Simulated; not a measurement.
## AlGaN2: a failed or faulty run and its cure

System: AlGaN2 (4 atoms in the cell, total charge +6).
Method of run 1: DFT, LDA, plane waves, PAW, PAW set soft_1, no spin polarisation.

The structure derives from a Materials Project entry. Some settings of this run were made unusual or wrong on purpose. Text and figures count atoms from 1; the logs count them from 0 in places.

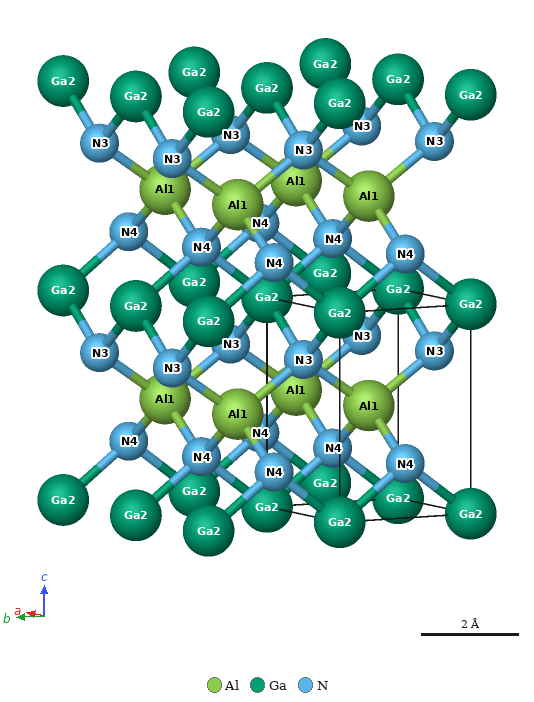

The structure as given in the input (ball-and-stick view of the cell of the calculation, repeated 2 × 2 × 2, seen at an oblique angle; atoms are numbered from 1 in the order of the input).

**Input, run 1**
```yaml
crystal:
  lattice:
    - [3.1152128962, 0.0, 0.0]
    - [0.0, 3.1152128962, 0.0]
    - [0.0, 0.0, 4.3839389486]
  atoms:
    - { symbol: Al, position: [0.5, 0.5, 0.5] }
    - { symbol: Ga, position: [0.0, 0.0, 0.0] }
    - { symbol: "N", position: [0.5, 0.0, 0.740073839] }
    - { symbol: "N", position: [0.0, 0.5, 0.259926161] }
basis:
  ecutwfc: 520.0
kpoints:
  mp_grid: { grid: [8, 8, 6] }
hamiltonian:
  xc: lda
  pseudopotentials: { kind: paw, paw: { folder: soft_1 } }
scf:
  occupations: { method: gaussian, width: 0.05 }
  max_iter: 80
output:
  forces: true
  eigenvalues: true
  stress: true
relax:
  adjacent_minimum: "off"
  f_tol: 0.01
  max_steps: 30
total_charge: 6
```

Command:
```bash
dft run input.yaml --threads 1 --pin off --max-ram 2048MiB --backend cpu --events-out ev --progress --plain --runs-dir out
```

Hardware: 1 thread of AMD EPYC (Zen 3), 32 GiB of memory available, shared host.

**Output, shortened to warnings, some set-up lines, iterations and results (run 1)**
```
Warning: [file] the record states the generating functional pbe (its physics header spells it `PBE`), which answers neither for hamiltonian.xc's functional nor for the lda family's — results may be inconsistent (PPs are generated against a specific XC)
Warning: [file] the record states the generating functional pbe (its physics header spells it `PBE`), which answers neither for hamiltonian.xc's functional nor for the lda family's — results may be inconsistent (PPs are generated against a specific XC)
Warning: [file] the record states the generating functional pbe (its physics header spells it `PBE`), which answers neither for hamiltonian.xc's functional nor for the lda family's — results may be inconsistent (PPs are generated against a specific XC)
Warning: output.stress: scf.convergence.dr2_threshold = 1e-7 eV (the SCF's general default) is looser than the 4e-10 eV advised for a printed stress (1e-10 eV for each atom of the cell: 4). What an SCF threshold leaves in a stress goes as its square root, and in the free energy as the threshold itself, and one threshold admits the most on a small cell: of the crystals measured, under no hybrid …
Basis set: ecut = 520 eV, 1141 PW (Γ)
Symmetry: 8 space group operations
k-points: 60 of 384 (time reversal used)
Initial density: superposition of atomic densities (chi_scale 0.1, normalization cell, long waves kept (reshape's long-wave potential 0.05 eV rms))
[...]
SCF iter   1: F=—  HF=-5087.304191 eV  |F-HF|=—  |Δ(HF+E_count)|=         —  Δρ=6.75e-1  dr2=1.58e2  ethr=3.10e-3  ⟨swp⟩=6.1  Hψ=5668  notcnv=0
SCF iter   2: F=—  HF=-5010.938753 eV  |F-HF|=—  |Δ(HF+E_count)|=    7.64e1  Δρ=2.40e-1  dr2=1.22e1  ethr=3.10e-3  ⟨swp⟩=7.4  Hψ=3811  notcnv=0  defer=1
SCF iter   3: F=—  HF=-5005.328163 eV  |F-HF|=—  |Δ(HF+E_count)|=    5.61e0  Δρ=5.68e-2  dr2=8.20e-1  ethr=3.10e-3  ⟨swp⟩=6.2  Hψ=3377  notcnv=0  defer=13
SCF iter   4: F=—  HF=-5006.109463 eV  |F-HF|=—  |Δ(HF+E_count)|=   7.81e-1  Δρ=3.02e-2  dr2=1.66e-1  ethr=3.10e-3  ⟨swp⟩=5.0  Hψ=2003  notcnv=0  defer=12
SCF iter   5: F=—  HF=-5006.427619 eV  |F-HF|=—  |Δ(HF+E_count)|=   3.18e-1  Δρ=1.43e-2  dr2=6.04e-2  ethr=8.32e-4  ⟨swp⟩=4.9  Hψ=2004  notcnv=0  defer=14
[... 54 lines ...]
SCF iter   3: F=—  HF=-5007.608476 eV  |F-HF|=—  |Δ(HF+E_count)|=   3.09e-6  Δρ=6.42e-5  dr2=1.63e-6  ethr=6.96e-8  ⟨swp⟩=2.9  Hψ=1487  notcnv=0
SCF iter   4: F=—  HF=-5007.608476 eV  |F-HF|=—  |Δ(HF+E_count)|=   1.84e-7  Δρ=5.42e-5  dr2=6.73e-7  ethr=8.14e-9  ⟨swp⟩=2.1  Hψ=1380  notcnv=0
SCF iter   5: F=-5007.608476 eV  HF=-5007.608476 eV  |F-HF|=5.79e-8  |Δ(HF+E_count)|=   3.43e-7  Δρ=1.29e-5  dr2=4.28e-8  ethr=5.00e-10  ⟨swp⟩=3.1  Hψ=3452  notcnv=0
SCF 7 converged in 5 iterations: F = -5007.608476 eV  dr2 = 4.28e-8
relax step   7: F+E_penalty+E_count = -5007.60847584 eV  Δ(F+E_penalty+E_count) = -1.288e-5 eV  max|allowed force component| = 9.373e-4 eV/Å  Δτ_max = 0.0011 Å  (5 SCF iters, …
SCF converged after 5 iterations
Free energy (F): -5007.608476 eV
Harris-Foulkes:  -5007.608476 eV  (|F-HF|=5.79e-8)
Internal energy: -5007.606509 eV  (E = F + TS)
E sigma→0 (E₀):  -5007.607492 eV
Entropy (-TS):   -0.001967 eV (-0.492 meV/atom)
Fermi energy:    3.611572 eV
--- Per-component energies (eV) ---
  E_band       = -76.173814
  E_kinetic    = 299.588547
  E_local      = -2178.956736  (includes V_loc(G=0)·N_el)
  E_nonlocal   = -20.266156
  E_hartree    = 1205.569444
  E_xc         = -158.879687
  E_vxc        = -159.634267  (∫ρ·V_xc dr)
  E_paw        = -2576.819424  (= ΣΔE_a)
  E_vpaw       = -428.048976  (= ΣTr[D̂ρ^β])
  E_aug_tail   = -0.000047  (compensation charges beyond the density's cutoff)
  E_ewald      = -1579.786735
  E_core_change = 1.944286  (= ΣΔE_core)
  E_smearing   = -0.001967  (= −TS)
  E_closure    = 0.000000  (closes the sum)
  E_deformation_potential = 108.624139  (in the stress; not in F)
  Σ components = -5007.608476   (vs F -5007.608476, Δ=0.00e0)
--- Forces (eV/Å), atoms counted from 1 ---
  atom   1  Al    -0.00000000     0.00000000     0.00000000
  atom   2  Ga    -0.00000000     0.00000000     0.00000000
  atom   3  N     -0.00000000     0.00000000    -0.00093734
  atom   4  N      0.00000000     0.00000000     0.00093734
  max |Σ_I F_I| component: 1.91e-17 eV/Å
--- Stress (GPa, compression-positive) ---
      151.094077       0.000000       0.000000
        0.000000     151.094077       0.000000
        0.000000       0.000000     129.464698
  P = ⅓ Tr σ = 143.8843 GPa (1438.843 kbar)
--- Relaxed structure (7 steps of the walk, 7 accepted, 0 SCFs on fresh bases) ---
  F+E_penalty+E_count = -5007.60847584 eV   max|allowed force component| = 9.373e-4 eV/Å
  atoms:
    - { symbol: Al, position: [0.5, 0.5, 0.49999999999999994] }
    - { symbol: Ga, position: [-1.3137468507578131e-34, 0.0, -1.5827989361309756e-18] }
    - { symbol: N, position: [0.5, 0.0, 0.8321160823060719] }
    - { symbol: N, position: [-1.7851501325003228e-33, 0.5, 0.1678839176939279] }
```

What should be changed in this input?

A setting was made wrong on purpose: a charge that the system can't hold (`total_charge`). The cell cannot bind or give up so many electrons; the background charge dominates. The run converged all the same; its numbers are those of the faulty input and shouldn't be used. Warnings of the run: the PAW datasets were made with another functional; the SCF threshold is looser than advised for the printed stress.

A run of the same system that converges differs from this input as follows (lines with − go, lines with + come):
```diff
-  max_iter: 80
-total_charge: 6
```

**Output, shortened to warnings, some set-up lines, iterations and results (run 2)**
```
Warning: [file] the record states the generating functional pbe (its physics header spells it `PBE`), which answers neither for hamiltonian.xc's functional nor for the lda family's — results may be inconsistent (PPs are generated against a specific XC)
Warning: [file] the record states the generating functional pbe (its physics header spells it `PBE`), which answers neither for hamiltonian.xc's functional nor for the lda family's — results may be inconsistent (PPs are generated against a specific XC)
Warning: [file] the record states the generating functional pbe (its physics header spells it `PBE`), which answers neither for hamiltonian.xc's functional nor for the lda family's — results may be inconsistent (PPs are generated against a specific XC)
Warning: output.stress: scf.convergence.dr2_threshold = 1e-7 eV (the SCF's general default) is looser than the 4e-10 eV advised for a printed stress (1e-10 eV for each atom of the cell: 4). What an SCF threshold leaves in a stress goes as its square root, and in the free energy as the threshold itself, and one threshold admits the most on a small cell: of the crystals measured, under no hybrid …
Basis set: ecut = 520 eV, 1141 PW (Γ)
Symmetry: 8 space group operations
k-points: 60 of 384 (time reversal used)
Initial density: superposition of atomic densities (chi_scale 0.1, normalization cell, long waves kept (reshape's long-wave potential 0.05 eV rms))
[...]
SCF iter   1: F=—  HF=-4973.978045 eV  |F-HF|=—  |Δ(HF+E_count)|=         —  Δρ=1.24e-1  dr2=6.37e0  ethr=3.10e-3  ⟨swp⟩=5.3  Hψ=4893  notcnv=0
SCF iter   2: F=—  HF=-4972.034730 eV  |F-HF|=—  |Δ(HF+E_count)|=    1.94e0  Δρ=3.63e-2  dr2=3.26e-1  ethr=3.10e-3  ⟨swp⟩=2.7  Hψ=2618  notcnv=0
SCF iter   3: F=—  HF=-4971.916637 eV  |F-HF|=—  |Δ(HF+E_count)|=   1.18e-1  Δρ=1.41e-2  dr2=3.82e-2  ethr=1.25e-3  ⟨swp⟩=3.0  Hψ=1966  notcnv=0
SCF iter   4: F=—  HF=-4971.906468 eV  |F-HF|=—  |Δ(HF+E_count)|=   1.02e-2  Δρ=2.84e-3  dr2=3.15e-3  ethr=1.47e-4  ⟨swp⟩=2.0  Hψ=2027  notcnv=0
SCF iter   5: F=—  HF=-4971.903623 eV  |F-HF|=—  |Δ(HF+E_count)|=   2.85e-3  Δρ=3.84e-4  dr2=2.87e-5  ethr=1.21e-5  ⟨swp⟩=2.0  Hψ=2016  notcnv=0
[... 7 lines ...]
SCF iter   4: F=-4971.903613 eV  HF=-4971.903613 eV  |F-HF|=1.27e-11  |Δ(HF+E_count)|=  1.54e-10  Δρ=1.66e-7  dr2=6.52e-12  ethr=1.34e-12  ⟨swp⟩=2.0  Hψ=1786  notcnv=0
SCF iter   5: F=-4971.903613 eV  HF=-4971.903613 eV  |F-HF|=9.09e-13  |Δ(HF+E_count)|=  3.64e-12  Δρ=5.93e-8  dr2=7.15e-13  ethr=1.00e-12  ⟨swp⟩=1.0  Hψ=1020  notcnv=0
SCF iter   6: F=-4971.903613 eV  HF=-4971.903613 eV  |F-HF|=1.82e-12  |Δ(HF+E_count)|=  1.82e-12  Δρ=1.16e-8  dr2=3.74e-14  ethr=1.00e-12  ⟨swp⟩=1.0  Hψ=2280  notcnv=0
SCF 2 converged in 6 iterations: F = -4971.903613 eV  dr2 = 3.74e-14
relax step   2: F+E_penalty+E_count = -4971.90361308 eV  Δ(F+E_penalty+E_count) = -4.221e-9 eV  max|allowed force component| = 4.079e-4 eV/Å  Δτ_max = 0.0000 Å  (6 SCF iters, …
SCF converged after 6 iterations
Free energy (F): -4971.903613 eV
Harris-Foulkes:  -4971.903613 eV  (|F-HF|=1.82e-12)
Internal energy: -4971.903613 eV  (E = F + TS)
E sigma→0 (E₀):  -4971.903613 eV
Fermi energy:    9.938048 eV
--- Per-component energies (eV) ---
  E_band       = -0.026511
  E_kinetic    = 398.336117
  E_local      = -1905.401735  (includes V_loc(G=0)·N_el)
  E_nonlocal   = -4.571646
  E_hartree    = 1107.962885
  E_xc         = -219.900077
  E_vxc        = -238.180587  (∫ρ·V_xc dr)
  E_paw        = -2604.350307  (= ΣΔE_a)
  E_vpaw       = -466.134368  (= ΣTr[D̂ρ^β])
  E_aug_tail   = -0.000065  (compensation charges beyond the density's cutoff)
  E_ewald      = -1745.923071
  E_core_change = 1.944286  (= ΣΔE_core)
  E_smearing   = -0.000000  (= −TS)
  E_closure    = -0.000000  (closes the sum)
  Σ components = -4971.903613   (vs F -4971.903613, Δ=0.00e0)
--- Forces (eV/Å), atoms counted from 1 ---
  atom   1  Al    -0.00000000     0.00000000     0.00000000
  atom   2  Ga     0.00000000     0.00000000     0.00000000
  atom   3  N      0.00000000     0.00000000    -0.00040794
  atom   4  N      0.00000000     0.00000000     0.00040794
  max |Σ_I F_I| component: 0.00e0 eV/Å
--- Stress (GPa, compression-positive) ---
       -0.005129       0.000000      -0.000000
        0.000000      -0.005129       0.000000
       -0.000000       0.000000       0.002102
  P = ⅓ Tr σ = -0.0027 GPa (-0.027 kbar)
--- Relaxed structure (2 steps of the walk, 2 accepted, 0 SCFs on fresh bases) ---
  F+E_penalty+E_count = -4971.90361308 eV   max|allowed force component| = 4.079e-4 eV/Å
  atoms:
    - { symbol: Al, position: [0.5, 0.5, 0.49999999999999994] }
    - { symbol: Ga, position: [0.0, 0.0, 0.0] }
    - { symbol: N, position: [0.5, 0.0, 0.740073839] }
    - { symbol: N, position: [0.0, 0.5, 0.25992616099999993] }
```

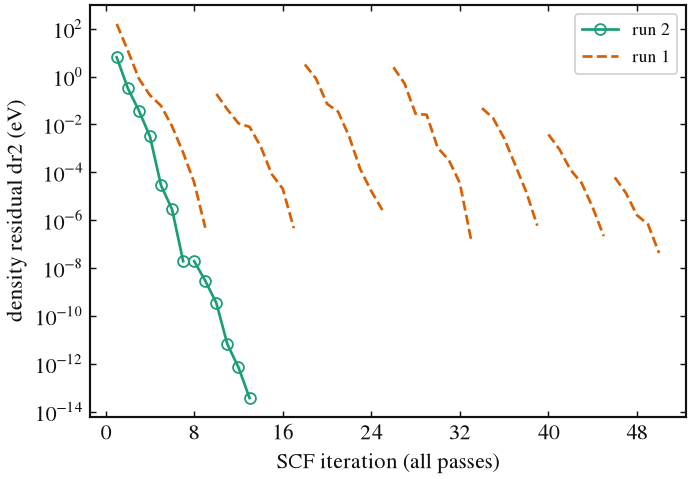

Convergence of the two runs: density residual dr2 against the SCF iteration. A break in a curve parts two SCF passes. Run 2 takes 13 iterations in all, and run 1 takes 50.

**The two runs side by side**

| quantity | run 1 | run 2 |
| --- | --- | --- |
| outcome | converged | converged |
| free energy per atom (eV) | −1251.9021 | −1242.9759 |
| energy per atom, smearing taken to zero (eV) | −1251.9019 | −1242.9759 |
| gap on the mesh (eV) | 0.00 | 3.06 |
| pressure (GPa) | 143.88 | 0.00 |
| largest force (eV/Å) | 0.001 | 0.000 |
| SCF iterations | 50 | 13 |
| irreducible k-points | 60 | 60 |
| wall time (shared host) | 32 s | 9.4 s |

The total energies belong to different systems, so their difference says nothing on which is more stable or more accurate. A gap of 3.06 eV opens on the mesh, where run 1 has none. The pressure goes from 143.88 to 0.00 GPa. A charged cell is computed with a uniform neutralising background, so its energy and pressure depend on the cell and aren't those of a real crystal. The SCF takes 13 iterations over all geometry steps against 50. On the same kind of shared host run 2 took about 0.29 times as long.

Notes on run 2: The program warns: the PAW datasets were made with another functional; the SCF threshold is looser than advised for the printed stress.
